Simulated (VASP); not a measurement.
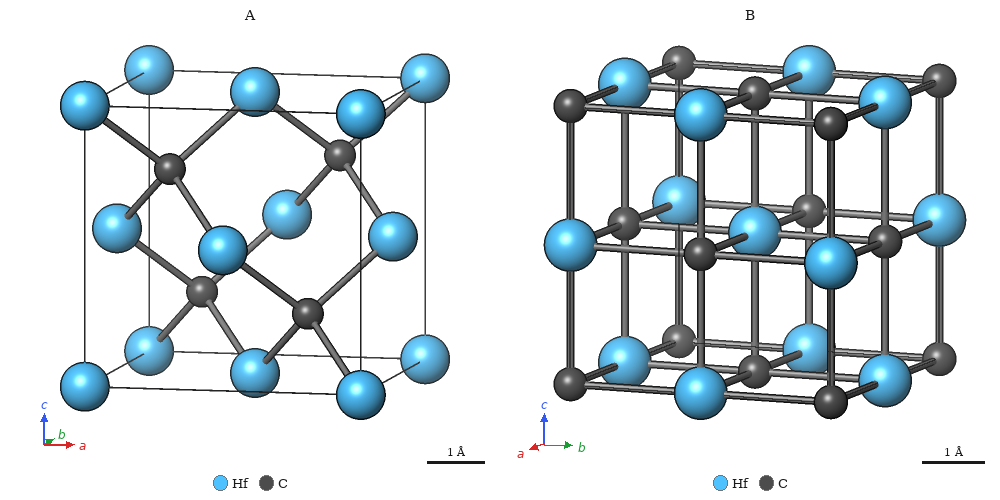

Two structures of HfC, each relaxed (cell and atoms) at zero pressure; conventional cells in solid outline, small ones repeated, each panel with its own scale. Alike in all runs: VASP 6.6.1; functional PBEsol; VASP's PAW PBE potentials, release 64 (Hf_pv, C); cutoff 600 eV; occupations fermi-dirac, width 0.05 eV; no spin polarisation; no spin-orbit coupling.

Name the structure in each panel.

A: zinc blende type, F-43m; B: rock salt (NaCl type), Fm-3m.

Rank them by energy, lowest first.

B, then A (+739 meV/atom), static energies at zero smearing.

Collect the results in a table.

| panel | space group | E − E(lowest) (meV/atom) | volume (Å³/atom) |
| --- | --- | --- | --- |
| B | Fm-3m | 0 | 12.2 |
| A | F-43m | 739 | 15.5 |

The starts are database entries or structure types tried for this composition, and the most stable form need not be among them.

Caveat: spin-orbit coupling is left out, which matters for Hf, if less for volumes and forces than for levels.

Timing: of two timed runs behind this (PBEsol cell relaxation; inputs of 2 atoms), the shorter took 11 s of wall time and the longer 64 s, on one MPI rank of AMD EPYC 9R45 (Zen 5) or Intel Xeon Platinum 8375C (Ice Lake). Launch command: `mpirun -np 1 vasp_std > vasp.out`. The hosts were shared with other jobs.
